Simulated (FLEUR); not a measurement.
# KI: 7 runs along one coordinate

System: KI (Pm-3m, 2 atoms in the cell).
Method: Kohn-Sham DFT of a periodic cell, PBE, all-electron, no spin polarisation (FLEUR MaX-R8.1 (patched build s14)).

The 7 runs differ only in the geometry, by an even scaling of the cell at fixed fractional positions. The structure derives from a Materials Project entry.

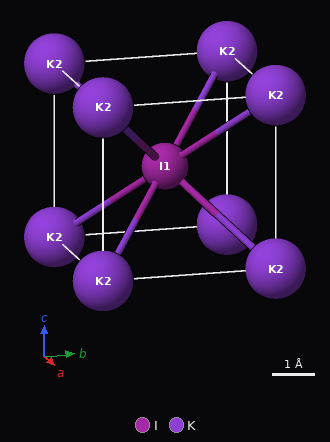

Figure 1. The structure of run 4 (ball-and-stick view of the cell of the calculation, seen slightly off an axis; atoms are numbered from 1 in the order of the input).

## Input of run 4
```
<?xml version="1.0" encoding="UTF-8" standalone="no"?>
<fleurInput fleurInputVersion="0.39">
   <comment>
      KI                                                                                                  
   </comment>
   <calculationSetup>
      <cutoffs Kmax="3.8" Gmax="11.8" GmaxXC="11.8" numbands="0"/>
      <scfLoop itmax="60" minDistance="0.00001" maxIterBroyd="15" imix="Anderson" alpha="0.05" precondParam="0.0" spinf="2.0"/>
      <coreElectrons ctail="T" frcor="F" kcrel="0" coretail_lmax="0"/>
      <xcFunctional name="pbe" relativisticCorrections="F"/>
      <magnetism jspins="1"/>
      <soc l_soc="F" theta="0.0" phi="0.0" spav="F"/>
      <expertModes spex="0" secvar="F"/>
      <geometryOptimization l_f="T" forcealpha="1.0" forcemix="BFGS" epsdisp="0.0005" epsforce="0.0002"/>
      <ldaU l_linMix="F" mixParam="0.05" spinf="1.0"/>
   </calculationSetup>
   <cell>
      <bzIntegration valenceElectrons="32.0" mode="hist" fermiSmearingEnergy="0.00183747">
         <kPointListSelection listName="default-1"/>
         <!-- k-points included here -->
         <xi:include xmlns:xi="http://www.w3.org/2001/XInclude" href="kpts.xml"> </xi:include>
      </bzIntegration>
      <!-- symmetry operations included here -->
      <xi:include xmlns:xi="http://www.w3.org/2001/XInclude" href="sym.xml"> </xi:include>
      <bulkLattice scale="1.0">
         <bravaisMatrix>
            <row-1>    8.1091864341982625     0.0000000000000000     0.0000000000000000</row-1>
            <row-2>    0.0000000000000000     8.1091864341982625     0.0000000000000000</row-2>
            <row-3>    0.0000000000000000     0.0000000000000000     8.1091864341982625</row-3>
         </bravaisMatrix>
      </bulkLattice>
   </cell>
   <atomSpecies>
      <species name="Iodine (I)" element="I" atomicNumber="53">
         <mtSphere radius="2.66" gridPoints="879" logIncrement="0.015"/>
         <atomicCutoffs lmax="11" lnonsphr="8"/>
         <electronConfig flipSpins="F">
            <coreConfig>(1s1/2) (2s1/2) (2p1/2) (2p3/2) (3s1/2) (3p1/2) (3p3/2) (4s1/2) (3d3/2) (3d5/2)</coreConfig>
            <valenceConfig>(4p1/2) (4p3/2) (5s1/2) (4d3/2) (4d5/2) (5p1/2) (5p3/2)</valenceConfig>
            <stateOccupation state="(5p1/2)" spinUp="0.833333" spinDown="0.833333"/>
            <stateOccupation state="(5p3/2)" spinUp="1.666667" spinDown="1.666667"/>
         </electronConfig>
         <energyParameters s="5" p="5" d="5" f="4"/>
         <lo type="SCLO" l="1" n="4" eDeriv="0"/>
         <lo type="SCLO" l="1" n="4" eDeriv="1"/>
         <lo type="SCLO" l="2" n="4" eDeriv="0"/>
         <lo type="SCLO" l="2" n="4" eDeriv="1"/>
         <lo type="SCLO" l="0" n="5" eDeriv="2"/>
         <lo type="SCLO" l="3" n="4" eDeriv="2"/>
      </species>
      <species name="Potassium (K)" element="K" atomicNumber="19">
         <mtSphere radius="2.66" gridPoints="879" logIncrement="0.014"/>
         <atomicCutoffs lmax="11" lnonsphr="8"/>
         <electronConfig flipSpins="F">
            <coreConfig>(1s1/2) (2s1/2) (2p1/2) (2p3/2)</coreConfig>
            <valenceConfig>(3s1/2) (3p1/2) (3p3/2) (4s1/2)</valenceConfig>
            <stateOccupation state="(4s1/2)" spinUp="0.500000" spinDown="0.500000"/>
         </electronConfig>
         <energyParameters s="4" p="3" d="3" f="4"/>
         <lo type="SCLO" l="0" n="3" eDeriv="0"/>
         <lo type="HELO" l="1" n="4" eDeriv="0"/>
         <lo type="HELO" l="1" n="4" eDeriv="1"/>
         <lo type="SCLO" l="2" n="3" eDeriv="2"/>
         <lo type="SCLO" l="3" n="4" eDeriv="2"/>
      </species>
   </atomSpecies>
   <atomGroups>
      <atomGroup species="Iodine (I)">
         <relPos label="                   1">1.000/2.000 1.000/2.000 1.000/2.000</relPos>
         <force calculate="T" relaxXYZ="TTT"/>
      </atomGroup>
      <atomGroup species="Potassium (K)">
         <relPos label="                   2">.0000000000 .0000000000 .0000000000</relPos>
         <force calculate="T" relaxXYZ="TTT"/>
      </atomGroup>
   </atomGroups>
   <output dos="F" band="F" slice="F">
      <checks vchk="F" cdinf="F"/>
      <bandDOS minEnergy="-.5*Htr" maxEnergy="0.5*Htr" sigma="0.015" storeEVData="T"/>
      <vacuumDOS vacdos="F" integ="F" star="F" nstars="0" locx1="0.0" locy1="0.0" locx2="0.0" locy2="0.0" nstm="0" tworkf="0.0"/>
      <unfoldingBand unfoldBand="F" supercellX="1" supercellY="1" supercellZ="1"/>
      <plotting iplot="0" polar="F">
         <plot TwoD="T" vec1="  1.0  0.0  0.0" vec2="  0.0  1.0  0.0" vec3="  0.0  0.0  1.0" zero="  0.0  0.0  0.0" file="plot"/>
      </plotting>
      <chargeDensitySlicing numkpt="0" minEigenval="0.0" maxEigenval="0.0" nnne="0" pallst="F"/>
      <specialOutput eonly="F"/>
      <magneticCircularDichroism mcd="F" energyLo="-10.0" energyUp="0.0"/>
   </output>
  <!-- We include the file relax.xml here to enable relaxations (see documentation) -->
  <xi:include xmlns:xi="http://www.w3.org/2001/XInclude" href="relax.xml"> <xi:fallback/> </xi:include>
</fleurInput>
```

Command:
```bash
inpgen -f crystal.txt -profile fastHighL; fleur
```

Run 6 has the same physical settings and fractional positions; its lattice vectors (Å) are:
```
   4.347666    0.000000    0.000000
   0.000000    4.347666    0.000000
   0.000000    0.000000    4.347666
```

## Results, with one run withheld

```csv
run,volume per atom (Å³),"free energy per atom, from the lowest run given (meV)",gap on the mesh (eV)
1,37.139,16.01,3.50
2,37.929,9.47,3.44
3,38.720,4.73,3.39
4,39.510,1.69,3.33
5,40.300,0.00,3.28
6,41.090,?,?
7,41.880,0.45,3.19
```

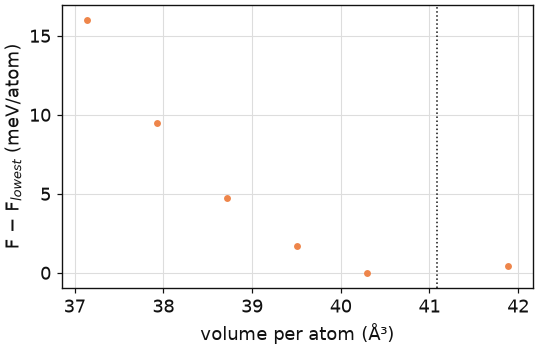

Figure 2. Free energy per atom of the runs given; the dotted line marks run 6.

Fit the runs given and predict run 6.

A cubic polynomial in V^(−2/3) (the Birch–Murnaghan form), fitted to the 6 runs given, misses them by at most 0.03 meV per atom. With x = V^(−2/3) − 0.08667 Å⁻², it reads F = 2.72 + 2517.9 x + 5.2133e+05 x² + 3.0396e+06 x³ (meV per atom). At run 6 it gives −0.34 meV per atom, and the run itself gives −0.36. The fit has its minimum at 40.928 Å³ per atom, where V d²F/dV² gives 12.3 GPa: the bulk modulus at this level, since symmetry fixes the shape and the positions. The gap on the mesh goes, without turning, from 3.50 eV in run 1 to 3.19 eV in run 7; run 6 has 3.24 eV. These are gaps of this functional on this mesh, which can miss the band edges; they aren't the measured gap.

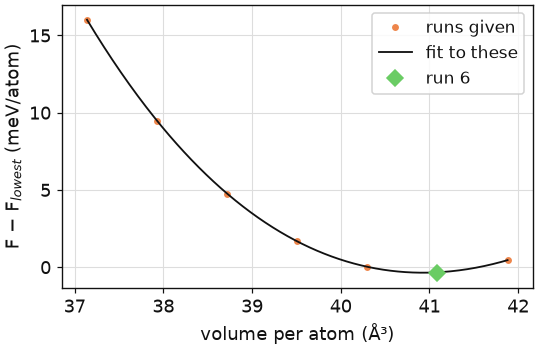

Figure 3. The fit and the withheld run.

## Output (run 6)
```
Welcome to FLEUR        (www.flapw.de)
      MaX-Release 8.1          (www.max-centre.eu)

 ========== k-point set info ==========
 Selected k-point list: default-1
 k-point list type: mesh
 6 x 6 x 6
 Number of k points: 20

 ------------Calculation Setup---------------------------
 Number of OMP-threads    :            1
 Number of basis functions:          620
 Approximate size of matrices (H+S) per k-point:         0.006 GB
 --------------------------------------------------------

 Iteration:     1   Distance:       3.53088325 me/bohr^3

 Iteration:     2   Distance:       3.31728250 me/bohr^3

 Iteration:     3   Distance:       1.59184351 me/bohr^3

 Iteration:     4   Distance:       0.58178944 me/bohr^3

 Iteration:     5   Distance:       0.49122575 me/bohr^3

 Iteration:     6   Distance:       0.05143793 me/bohr^3

 Iteration:     7   Distance:       0.04672429 me/bohr^3

 Iteration:     8   Distance:       0.01230076 me/bohr^3

 Iteration:     9   Distance:       0.00318837 me/bohr^3

 Iteration:    10   Distance:       0.00185809 me/bohr^3

 Iteration:    11   Distance:       0.00031973 me/bohr^3

 Iteration:    12   Distance:       0.00018184 me/bohr^3

 Iteration:    13   Distance:       0.00002759 me/bohr^3

 Iteration:    14   Distance:       0.00000262 me/bohr^3

 ********************************************************************
 Run finished successfully
 Stop message:
   all done
 ********************************************************************
```

Wall-clock times with 2 atoms in the input: PBE equation of state (6 runs), 32 to 33 s each; PBE single point, 45 s. They ran on one thread of AMD EPYC 7B13 (Zen 3). Each time covers all that its run computed. The hosts were shared with other jobs, which can slow a run.
